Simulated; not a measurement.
## Electronic structure of Al$_{12}$Ga$_{3}$NiN$_{16}$ (cell with a defect) in real space

Input file:

```
crystal:
  lattice:
    - [-5.0794255007, 0.0, -5.4552194207]
    - [-5.0865817989, 0.0, 5.4555769152]
    - [5.0830036498, 6.3021119171, -0.0001787472]
  atoms:
    - { symbol: Al, position: [0.2912638339, 0.4585630715, 0.25] }
    - { symbol: Al, position: [0.5412638339, 0.7085630715, 0.75] }
    - { symbol: Al, position: [0.7912638339, 0.9585630715, 0.25] }
    - { symbol: Al, position: [0.0412638339, 0.2085630715, 0.75] }
    - { symbol: Al, position: [0.2071564845, 0.0421907977, 0.25] }
    - { symbol: Al, position: [0.4571564845, 0.2921907977, 0.75] }
    - { symbol: Al, position: [0.7071564845, 0.5421907977, 0.25] }
    - { symbol: Al, position: [0.9571564845, 0.7921907977, 0.75] }
    - { symbol: Al, position: [0.58378567, 0.9152693634, 0.5] }
    - { symbol: Al, position: [0.83378567, 0.1652693634, 0.0] }
    - { symbol: Al, position: [0.08378567, 0.4152693634, 0.5] }
    - { symbol: Al, position: [0.33378567, 0.6652693634, 0.0] }
    - { symbol: Ni, position: [0.9171859199, 0.5834062435, 0.0], spin: 2.0 }
    - { symbol: Ga, position: [0.1671859199, 0.8334062435, 0.5] }
    - { symbol: Ga, position: [0.4171859199, 0.0834062435, 0.0] }
    - { symbol: Ga, position: [0.6671859199, 0.3334062435, 0.5] }
    - { symbol: "N", position: [0.3618152702, 0.028088614, 0.5] }
    - { symbol: "N", position: [0.6118152702, 0.278088614, 0.0] }
    - { symbol: "N", position: [0.8618152702, 0.528088614, 0.5] }
    - { symbol: "N", position: [0.1118152702, 0.778088614, 0.0] }
    - { symbol: "N", position: [0.4800013088, 0.6471696557, 0.25] }
    - { symbol: "N", position: [0.7300013088, 0.8971696557, 0.75] }
    - { symbol: "N", position: [0.9800013088, 0.1471696557, 0.25] }
    - { symbol: "N", position: [0.2300013088, 0.3971696557, 0.75] }
    - { symbol: "N", position: [0.8914651535, 0.7326993066, 0.25] }
    - { symbol: "N", position: [0.1414651535, 0.9826993066, 0.75] }
    - { symbol: "N", position: [0.3914651535, 0.2326993066, 0.25] }
    - { symbol: "N", position: [0.6414651535, 0.4826993066, 0.75] }
    - { symbol: "N", position: [0.0255263593, 0.3508139477, 0.0] }
    - { symbol: "N", position: [0.2755263593, 0.6008139477, 0.5] }
    - { symbol: "N", position: [0.5255263593, 0.8508139477, 0.0] }
    - { symbol: "N", position: [0.7755263593, 0.1008139477, 0.5] }
  host:
    lattice:
      - [5.0830036498, 0.0, -0.0001787472]
      - [0.0, 3.1510559585, 0.0]
      - [-0.0035781491, 0.0, 5.4553981679]
    atoms:
      - { symbol: Al, position: [0.5001730946, 0.5, 0.1672992375] }
      - { symbol: Al, position: [0.0006527178, 0.5, 0.8350343131] }
      - { symbol: Al, position: [0.0009449666, 0.0, 0.3314836934] }
      - { symbol: Ga, position: [0.4994078366, 0.0, 0.6662203236] }
      - { symbol: "N", position: [0.1100961159, 0.0, 0.6662733438] }
      - { symbol: "N", position: [0.1228290355, 0.5, 0.167168347] }
      - { symbol: "N", position: [0.62583554, 0.5, 0.8412341531] }
      - { symbol: "N", position: [0.6236596931, 0.0, 0.3252875884] }
basis:
  ecutwfc: 420
  xc_grid: 2
kpoints:
  mp_grid: { grid: [2, 2, 2], shift: [0.5, 0.5, 0.5] }
hamiltonian:
  xc: pbe
scf:
  occupations: { method: gaussian, width: 0.01 }
output:
  forces: true
  stress: false
  eigenvalues: true
  populations: true
  charged_corrections:
    defect_position: [0.91718592, 0.58340624, 0.0]
    epsilon: [[10.1413, 0.0, -0.0057], [0.0, 8.7777, 0.0], [-0.0057, 0.0, 8.8157]]
  write_density: true
  write_potential: true
  elf: true
  volumetric_format: npy
magnetization:
  spin_polarized: true
relax:
  adjacent_minimum: "off"
  f_tol: 0.025
  max_steps: 45
```

Launched as:

```sh
dft run input.yaml --threads 4 --pin off --max-ram 10240MiB --backend cpu --events-out ev --progress --plain --runs-dir out
```

Spin-polarised.

Theory: DFT PBE, scalar-relativistic, plane waves, PAW.

The density is the valence pseudo-density of a PAW calculation; it isn't the true density close to the nuclei.

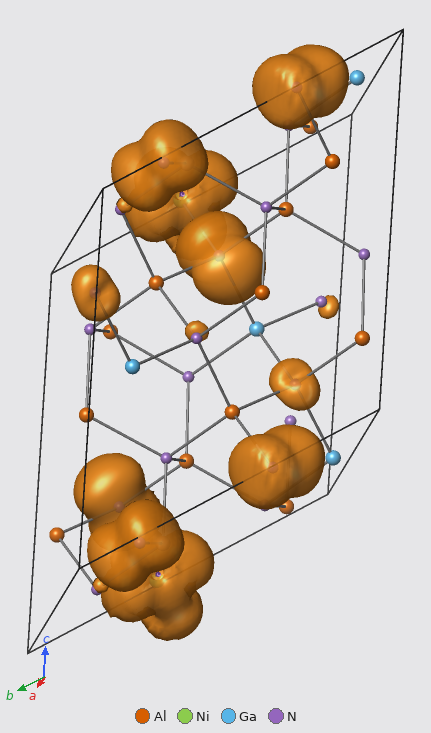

Figure 1. Isosurfaces of the spin density at +0.02 (orange) and −0.02 e/Å³ (purple), seen at an oblique angle. Sticks mark near contacts.

Q: Where is the spin, and how is it ordered?

A: The largest spin moments sit on Ni: +1.6 μB in one cell of 32 atoms, with smaller moments on other sites: N (up to +0.19 μB): with much of the spin spread outside that site. The cell of the calculation (32 atoms) carries 3.0 μB of net spin moment.

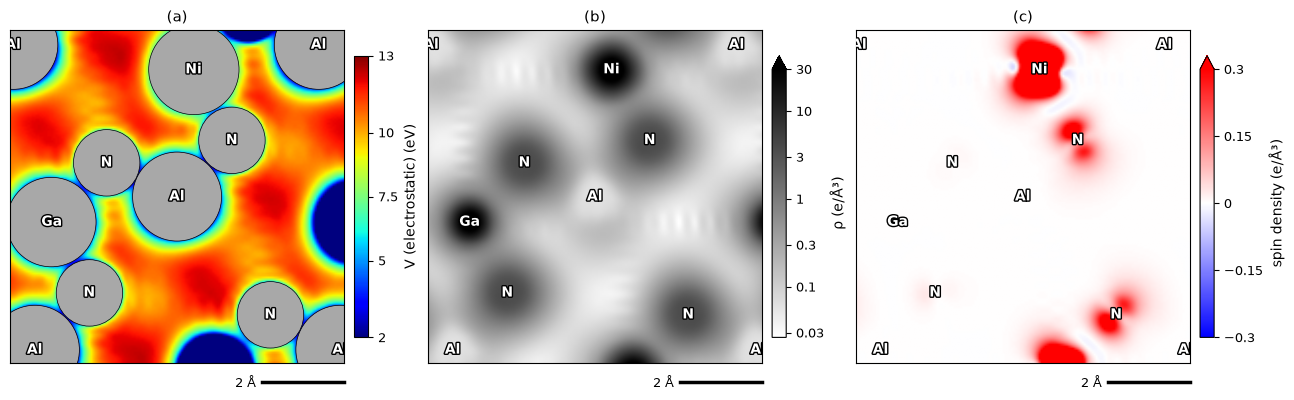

Figure 2. (a) electrostatic potential energy of an electron; (b) valence electron density; (c) magnetisation density (up minus down) on the (001) plane of the calculation cell. Grey discs cover the atomic cores in the potential map.

Q: What does the map show?

A: The section cuts through Al, Ni, Ga and N sites.
Al–N (1.91 Å): ρ is about 0.67 e/Å³ halfway.
Ni–N (1.96 Å): ρ is about 0.71 e/Å³ halfway.
Ga–N (1.98 Å): ρ at the midpoint is about 0.69 e/Å³.
Between the atoms the lowest density in this plane is 0.03 e/Å³.

Outside the cores the potential energy rises away from the atoms and is highest about 1.7 Å from the nearest atoms; its zero is arbitrary.

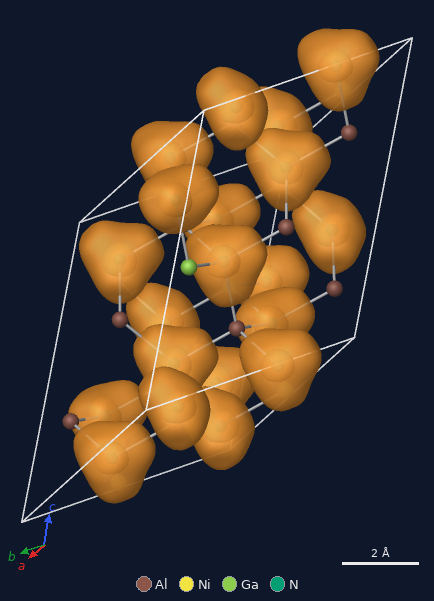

Figure 3. Isosurface of the electron localisation function at 0.7 (orange), seen at an oblique angle. Only the valence region is drawn (cores and ρ < 0.01 e/Å³ removed). Sticks mark near contacts.

Q: Where are the electrons localised?

A: The surface consists of 16 regions on N in which the atom's valence shell and bonds are merged, counted in one cell of 32 atoms. Regions shared between cells count once. Along the contacts the grid gives the following. Al–N (1.89 Å): the ELF peaks at about 0.90 between the atoms, as expected for a polar covalent bond. Ni–N (1.95 Å): the ELF peaks at about 0.80 in the valence shell of N, 0.7 Å from its nucleus, and is about 0.30 at the midpoint.

Q: Does the calculation make it a metal, or give it a gap?

A: It is gapped, with a Kohn–Sham gap of 0.88 eV at the computed k-points (the band edges may lie off the mesh, which would make the gap smaller).

The PBE relaxation behind this (32 atoms in its input) took 54 s (wall time) on 4 threads of Intel Xeon Platinum 8488C (Sapphire Rapids), with a peak memory of 1.2 GiB. The machine was shared, so the time is rough. The program was a development build.
